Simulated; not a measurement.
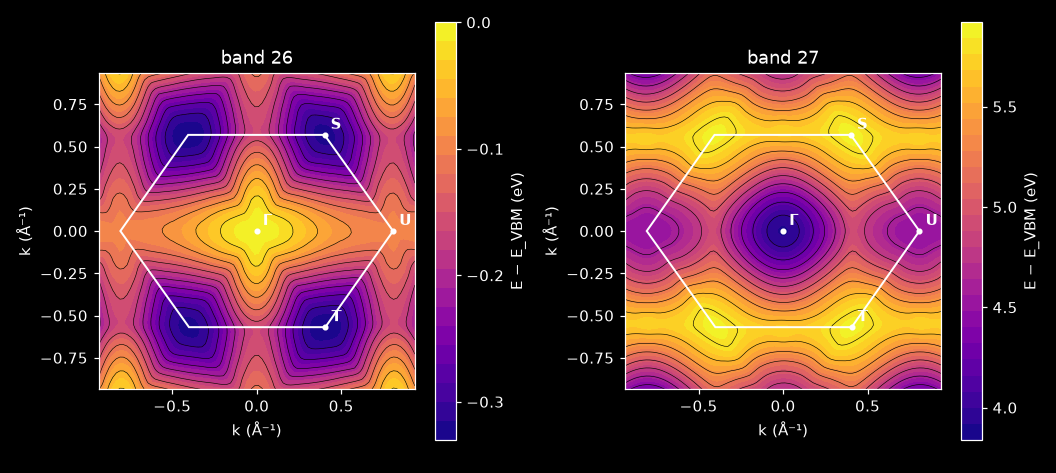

Two bands of CsI (Pmmn) over the plane through Γ, U and S: the highest mostly filled and the lowest mostly empty one.

Level of theory: DFT PBE, scalar-relativistic, plane waves, PAW; levels and slopes on a dense k mesh at the converged density. No spin polarisation. k mesh for the levels: 18×14×18. Unrelaxed database geometry. The cell comes from a database of computed structures, not from a measurement.

**Give both levels and their distance at the named points.**

```tsv
point	lower band (eV)	upper band (eV)	distance (eV)
Γ	0.00	3.90	3.90
U	−0.10	4.49	4.59
S	−0.32	5.86	6.18
T	−0.33	5.86	6.19
```

**Where are the band edges of the whole zone?**

The valence band has one maximum at Γ, principal masses 0.66, 1.60 and 6.73 mₑ; the conduction band has one minimum at Γ, principal masses 0.35, 0.35 and 0.36 mₑ. The gap is direct, 3.90 eV at this level of theory, which underestimates gaps and can reorder valleys that lie close.

Spin-orbit coupling, left out here, can change the gap, its kind, the place of the band edges and the masses, since the compound holds Cs and I.

Cost: the run behind this (4 atoms in its input) needed 7.6 min (wall time) on one thread of Arm Neoverse V1, with a peak memory of 2.6 GiB. The command was `dft run input.yaml --threads 1 --pin off --max-ram 3072MiB --backend cpu --events-out ev --progress --plain --runs-dir out`. The host was shared, and the program was a development build.
